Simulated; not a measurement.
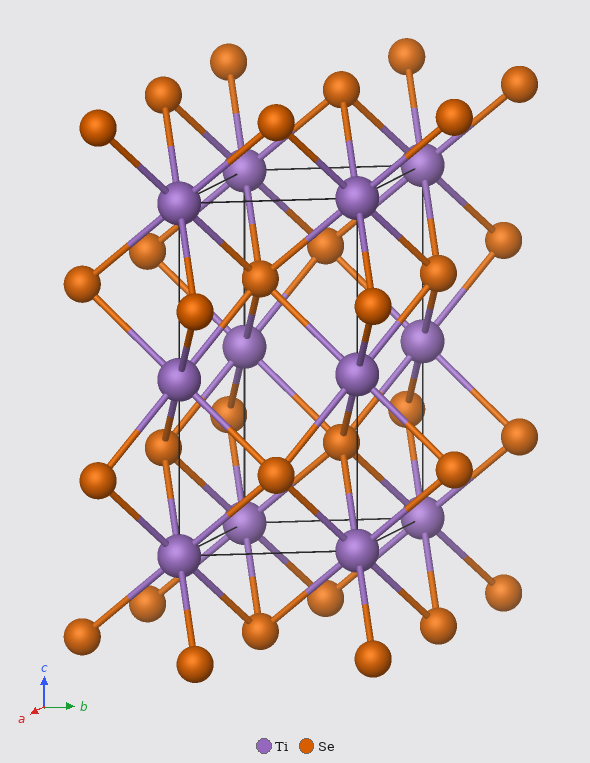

View slightly off an axis, drawn as a ball-and-stick model. The frame is the conventional unit cell; atoms at its boundary are shown with their periodic copies. Some atoms of the next cells are drawn as well. Cell: a = 3.42 Å, b = 3.42 Å, c = 6.82 Å, α = 90.00°, β = 90.00°, γ = 120.00°.

It goes back to a structure as deposited in the Crystallography Open Database. Earlier steps of the study, as a rule a relaxation of our own, may have changed the cell and positions, so they can lie some per cent off the listed ones. The program was used for an electronic-structure calculation on it.

**What structure is drawn here?**

It has the composition TiSe. The structure has P6_3/mmc (No. 194) symmetry and a primitive hexagonal lattice. Among the common structure types it is nickel arsenide (NiAs) type. Cell content 2 Ti, 2 Se; Z = 2. Each Ti is bonded to six Se in a distorted octahedral arrangement at about 2.6 Å. Se bonds to six Ti in a trigonal prismatic arrangement at about 2.6 Å. Not all metal-metal contacts are counted. The bonds build a three-dimensional framework.

Computational set-up: unnamed code, DFT PBE, scalar-relativistic, plane waves, PAW, a 420 eV plane-wave basis, the zone sampled with 18×18×8 points, Gaussian smearing of 0.1 eV, no spin polarisation.

**What does the calculation say: metal or gapped?**

A metal: bands cross the Fermi level.

**What are the atomic charges by Bader's partition?**

Ti +1.29 e; Se -1.29 e.

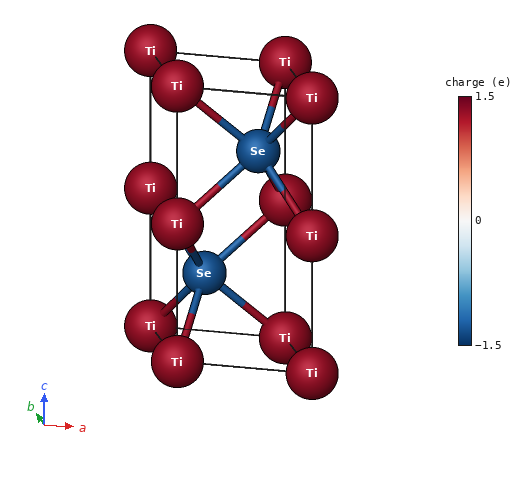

The atoms coloured by those charges. The run's cell of 4 atoms is drawn.

**Does the calculation find this structure at rest?**

Yes. All forces vanish to within 0.01 eV/Å. The pressure is 0.0 GPa, close to zero.

Run time: a run of the PBE single point behind this (4 atoms in its input) took 2.3 min of wall time on one thread of Intel Xeon Platinum 8259CL (Skylake/Cascade Lake), with a peak memory of 0.82 GiB. The command was `dft run input.yaml --threads 1 --pin off --max-ram 2560MiB --backend cpu --events-out ev --progress --plain --runs-dir out`. The host was shared with other jobs. The program was a development build.
